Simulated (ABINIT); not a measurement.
Input of the run:

```
# Datasets: ground state, then fixed potential
ndtset 2

# Pseudopotentials
pp_dirpath "./"
pseudos "Te.GGA_PBE-JTH.xml, Mo.GGA_PBE-JTH.xml"

# Structure
acell 3*1.0 Angstrom
rprim
     3.5603917377     0.0000000000     0.0000000000
    -1.7801958688     3.0833896922     0.0000000000
     0.0000000000     0.0000000000    24.8112624000
ntypat 2
znucl 52 42
natom 6
typat 1 1 1 1 2 2
xred
     0.3333333333     0.6666666667     0.2236394800
     0.6666666667     0.3333333333     0.9206288600
     0.6666666667     0.3333333333     0.7763605200
     0.3333333333     0.6666666667     0.0793711400
     0.6666666667     0.3333333333     0.1515414900
     0.3333333333     0.6666666667     0.8484585100

# Plane-wave basis
ecut 15.0
pawecutdg 30.0
pawxcdev 0

# Exchange and correlation
ixc 11

# Bands and occupations
occopt 3
tsmear 0.05 eV

# SCF cycle
nstep 100

# Output
iomode 3
prtwf 0
prteig 0
prtebands 0
enunit 1
prtden1 1
prtvha1 1
prtvclmb1 1
prtpot1 1

# Dataset 1
kptopt1 1
ngkpt1 9 9 2
nshiftk1 1
shiftk1 0.0 0.0 0.0
nband1 32
tolvrs1 1.0e-9

# Dataset 2: bands along G-M-K-G-A-L-H-A
iscf2 -2
getden2 1
nband2 38
nbdbuf2 4
tolwfr2 1.0e-11
kptopt2 -7
ndivsm2 5
prteig2 1
kptbounds2
     0.0000000000     0.0000000000     0.0000000000
     0.5000000000     0.0000000000     0.0000000000
     0.3333333333     0.3333333333     0.0000000000
     0.0000000000     0.0000000000     0.0000000000
     0.0000000000     0.0000000000     0.5000000000
     0.5000000000     0.0000000000     0.5000000000
     0.3333333333     0.3333333333     0.5000000000
     0.0000000000     0.0000000000     0.5000000000
```

System: a slab of MoTe₂, 6 atoms in the cell.

Level of theory: PBE, JTH PAW PBE v2.0, no spin polarisation, no spin-orbit coupling, 9×9×2 k mesh, 408 eV cutoff, Fermi-Dirac smearing of 0.05 eV; code ABINIT 10.8.3 (patched build).

Predict the main features of the band structure. The path is Γ–M–K–Γ.

The material is gapped. The gap along this path is 1.02 eV and direct: both edges lie at K. The top valence level at K is a single band, not degenerate (spin aside). The next level lies only 0.05 eV lower. The top valence band spans 0.9 eV and the lowest conduction band 2.0 eV. The direct gaps are 1.02 eV at K and 1.75 eV at M.

Spin-orbit coupling is left out, which matters for Te and Mo. The spacing between the layers, which shifts such gaps, was taken as given. LDA, GGA and most meta-GGA functionals understate gaps.

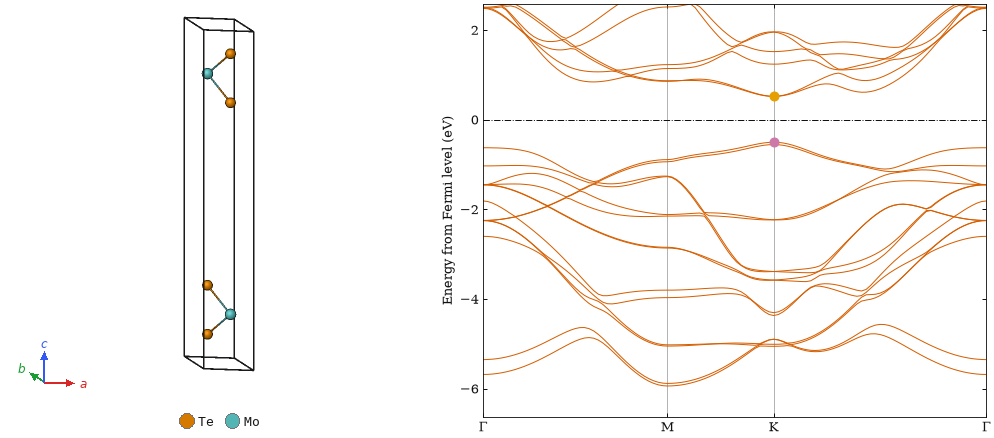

Band structure, beside the structure. Energies are counted from the Fermi level.

Time and hardware: the PBE band structure behind this (6 atoms in its input) needed 22 min of wall time on one thread of Intel Xeon Platinum 8488C (Sapphire Rapids). Launch command: `abinit run.abi > log 2>&1`. The host was shared, so the time is rough.
